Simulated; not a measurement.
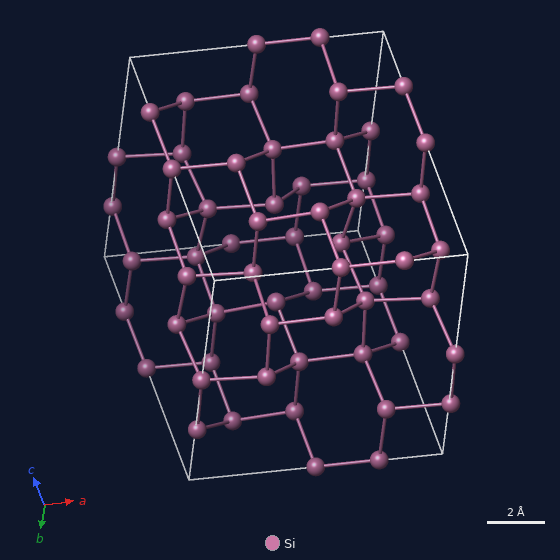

The figure gives a ball-and-stick picture of the atoms, viewed from a general direction. The lines enclose the supercell; boundary atoms appear with their images. The host is Si, in a cell of 32 sites, and the cell carries a charge of -1.

What kind of defect was put in?

A silicon vacancy. Around the empty site lie four Si at about 2.0 to 2.1 Å.

The numbers come from an electronic-structure code, DFT PBEsol, scalar-relativistic, plane waves, PAW, using a kinetic-energy cutoff of 420 eV, 2×2×2 k-mesh, Gaussian smearing of 0.02 eV, collinear spins.

Is the defect spin-polarised?

No net moment in this solution; with an odd number of electrons that comes from partly filled bands.

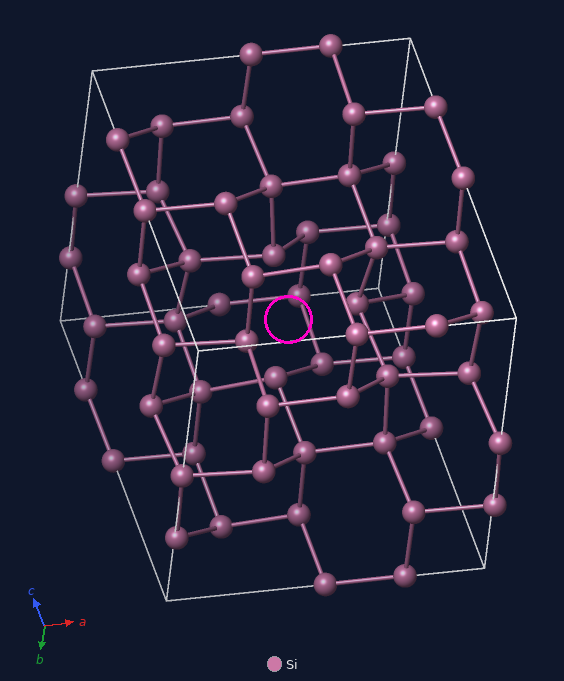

The same cell with a ring at the defect's site.

The atoms were relaxed in the host's cell with the program, DFT PBEsol, scalar-relativistic, plane waves, PAW.

The PBEsol relaxation behind this (31 atoms in its input) took 1.7 min of wall time on 8 threads of Arm Neoverse V2, with a peak memory of 2.3 GiB. The machine was shared, and the program was a development build.
